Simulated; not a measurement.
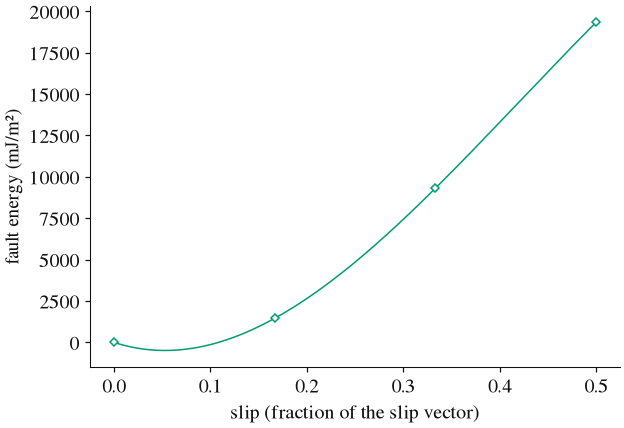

The picture above shows the fault energy against slip for NbRu, space group Pm-3m (No. 221).

Structure:
```
CELL_PARAMETERS angstrom
0.00000 -3.17332 0.00000
0.00000 0.00000 -3.17332
9.51995 0.00000 0.00000
ATOMIC_POSITIONS crystal
Nb 0.00000 0.00000 0.24998
Nb 0.00000 0.00000 0.58332
Nb 0.00000 0.00000 0.91665
Ru 0.50000 0.50000 0.08332
Ru 0.50000 0.50000 0.41665
Ru 0.50000 0.50000 0.74998
```

Method: rigid slide of a crystal across a plane by tilting cell vector c, one fault a cell, unrelaxed, by plane-wave density functional theory with PAW datasets, free energies less that of the undisturbed cell; scalar-relativistic. Level: PBE, no spin polarisation.

```
          setting                                        value
      wave cutoff                                       420 eV
           k mesh                                      19×19×7
      occupations                                     Gaussian
   smearing width                                      0.15 eV
          k shift                       (0, 0, 0) (mesh steps)
            start                                      relaxed
height of the cut                0 (fraction of cell vector c)
      slip vector  (1, -1) (multiples of cell vectors a and b)
```

From this curve and the settings, what does the calculation give for the shear traction at the same points?

The shear traction goes from 0 GPa at slip 0.0000 to 0 GPa at 0.5000, not monotonically, with a high of 168 GPa at 0.3333.

```csv
slip (fraction of the slip vector),shear traction (GPa)
0.0000,0
0.1667,50
0.3333,168
0.5000,0
```

Caveats: atoms far too close at some points of the scan.

Run times: 4 of the runs behind this (PBE single point; inputs of 6 atoms) took 35 s to 3.1 min of wall time each, on 2 threads of Arm Neoverse V1. Launch command: `dft run input.yaml --threads 2 --pin off --max-ram 5120MiB --backend cpu --events-out ev --progress --plain --runs-dir out`. The hosts were shared, so the times are rough. The program was a development build.
